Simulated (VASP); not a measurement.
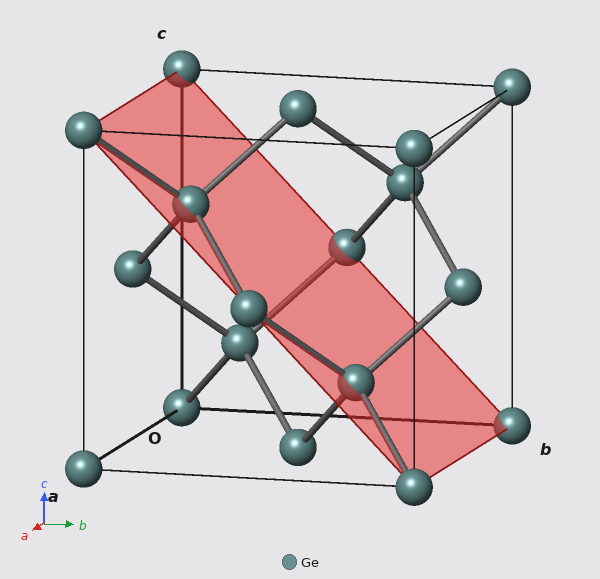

Every member of one family of equally spaced planes, hx + ky + lz = a whole number, that cuts the unit cell is shaded (one member passes through the origin O, touching the cell only at an edge or corner). Crystal: Ge, coordinates from a relaxation with VASP Kohn-Sham DFT of a periodic cell, vdW-DF, VASP PAW PBE potentials, recommended in VASP 6.6.1. The drawing is computed from the coordinates (standard cell, symmetry found to 0.002 Å).

a = 5.849 Å, b = 5.849 Å, c = 5.849 Å, α = 90.00°, β = 90.00°, γ = 90.00°.

Which (hkl) family is drawn?

(0 1 1); the opposite sign names the same planes. The member next to the origin meets the axes a never, b at 1, c at 1.

What is the spacing?

d = 4.136 Å.

Which atoms of the cell lie in these planes (within 0.03 Å)?

4 of the 8 Ge.

Cost: the vdW-DF cell relaxation behind this (2 atoms in its input) needed 2.8 min of wall time on one MPI rank of Intel Xeon Platinum 8488C (Sapphire Rapids). Command: `mpirun -np 1 vasp_std > vasp.out`. The host was shared with other jobs.
